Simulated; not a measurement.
Consider V2NiS4.

Space group C2/m; computed without spin polarisation. The cell comes from a database of computed structures, not from a measurement.

```
CELL_PARAMETERS angstrom
12.14069 0.00000 0.00000
0.00000 3.23258 0.00000
-2.56208 0.00000 5.25251
ATOMIC_POSITIONS crystal
V 0.25819 0.00000 0.31055
V 0.75819 0.50000 0.31055
V 0.24181 0.50000 0.68945
V 0.74181 0.00000 0.68945
Ni 0.00000 0.00000 0.00000
Ni 0.50000 0.50000 0.00000
S 0.39169 0.50000 0.55229
S 0.89169 0.00000 0.55229
S 0.13744 0.50000 0.98146
S 0.63744 0.00000 0.98146
S 0.10831 0.00000 0.44771
S 0.60831 0.50000 0.44771
S 0.36256 0.00000 0.01854
S 0.86256 0.50000 0.01854
```

These are results of DFT PBE, scalar-relativistic, plane waves, PAW, not measurements.

> Which states lie at the band edges, or at the Fermi level if it is a metal?

The calculation finds no gap at the Fermi level (semilocal functionals can close small gaps).
The states at the Fermi level: V 3d (60 %), S 3p (20 %) and Ni 3d (20 %) by Löwdin projection on a minimal orbital set; in space V about 50 %, S about 30 % and Ni about 20 %.

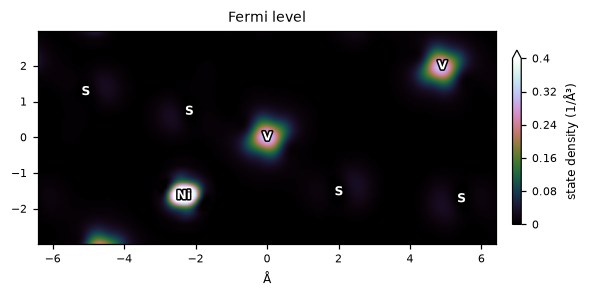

Computed densities of these states (window −0.25 to +0.25 eV about the Fermi level) on the (010) plane of the conventional cell.

The plotted fields are those of the smooth pseudo-waves, so they aren't physical inside the PAW spheres.

Cost of the run: 18 s on 2 threads of AMD EPYC 7R43 64-Core Processor (Zen 3), on a shared host, peak memory 0.73 GiB.
